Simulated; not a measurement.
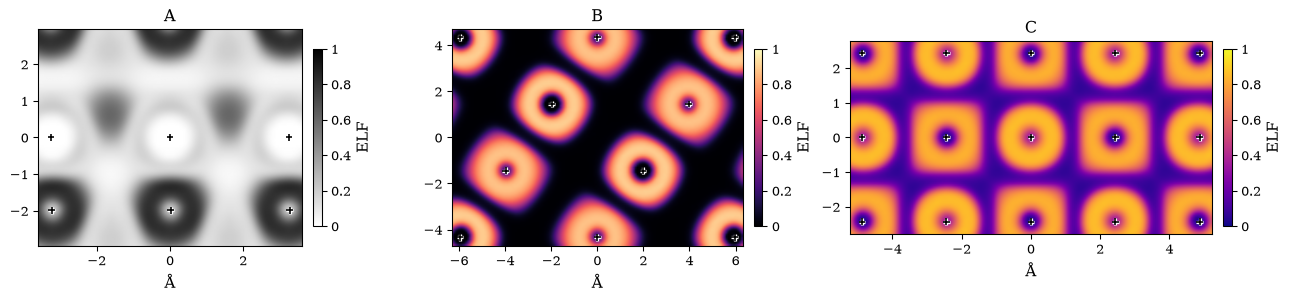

The ELF of 3 systems, each on a plane through atoms (crosses mark nuclei in the plane).

These are results of DFT, LDA, PAW with the program's default frozen-core files, scalar-relativistic, not measurements.

System 1: CsCl, the (110) plane of the conventional cell. Space group R-3m; changed on purpose from its base cell (equal xy, yz and zx shear strains of -2 %, PAW files).

```yaml
crystal:
  lattice:
    - [3.54510, 0.00000, -3.54510]
    - [-3.54510, 3.54510, 0.00000]
    - [6.87960, 6.87960, 6.87960]
  atoms:
    - { symbol: Cs, position: [0.00000, 0.00000, 0.00000] }
    - { symbol: Cs, position: [0.66667, 0.33333, 0.33333] }
    - { symbol: Cs, position: [0.33333, 0.66667, 0.66667] }
    - { symbol: Cl, position: [0.33333, 0.66667, 0.16667] }
    - { symbol: Cl, position: [0.00000, 0.00000, 0.50000] }
    - { symbol: Cl, position: [0.66667, 0.33333, 0.83333] }
```

System 2: ZnO, the (100) plane of the conventional cell. Space group P1; changed on purpose from its base cell (equal xy, yz and zx shear strains of +1 %, PAW files); computed pressure about −7 GPa in this cell.

```cif
data_structure
_symmetry_space_group_name_H-M 'P 1'
_symmetry_Int_Tables_number 1
_cell_length_a 3.2353
_cell_length_b 3.2495
_cell_length_c 5.2039
_cell_angle_alpha 90.574
_cell_angle_beta 90.211
_cell_angle_gamma 119.569
_cell_volume 47.58
loop_
_atom_site_label
_atom_site_type_symbol
_atom_site_fract_x
_atom_site_fract_y
_atom_site_fract_z
_atom_site_occupancy
Zn1 Zn 0.66667 0.33333 0.00000 1
Zn2 Zn 0.33333 0.66667 0.50000 1
O1 O 0.66667 0.33333 0.61790 1
O2 O 0.33333 0.66667 0.11790 1
```

System 3: YN, the (001) plane of the conventional cell. Space group Fm-3m; computed pressure about −6 GPa in this cell.

```xyz
8
Lattice="4.8770 0.0000 0.0000 0.0000 4.8770 0.0000 0.0000 0.0000 4.8770" Properties=species:S:1:pos:R:3 pbc="T T T"
Y     0.0000    0.0000    0.0000
Y     2.4385    2.4385    0.0000
Y     2.4385    0.0000    2.4385
Y     0.0000    2.4385    2.4385
N     2.4385    0.0000    0.0000
N     0.0000    2.4385    0.0000
N     0.0000    0.0000    2.4385
N     2.4385    2.4385    2.4385
```

> Match each panel to its system.

Panel A is system 2, ZnO: the plane holds Zn and O. Zn–O (1.99 Å): the ELF peaks at about 0.85 in the valence shell of O, 0.6 Å from its nucleus, and is about 0.25 at the midpoint; no shared electron pair shows on this line. Panel B is system 1, CsCl: the plane holds Cs and Cl. Cs–Cl (3.51 Å): the ELF is about 0.05 at the midpoint; an ionic contact with no shared pair. Panel C is system 3, YN: the plane holds Y and N. Y–N (2.44 Å): the ELF peaks at about 0.80 in the valence shell of N, 0.7 Å from its nucleus, and drops to about 0.15 between the two atoms (a closed-shell, largely ionic contact).

Cost: 3 timed runs behind this (inputs of 2 to 4 atoms) needed 4 to 45 s of wall time each, on one thread of Arm Neoverse V1 or Arm Neoverse V2. Launch command of the longest: `dft run input.yaml --threads 1 --pin off --max-ram 6144MiB --backend cpu --events-out ev --progress --plain --runs-dir out`. The hosts were shared, so the times are rough. The program was a development build.
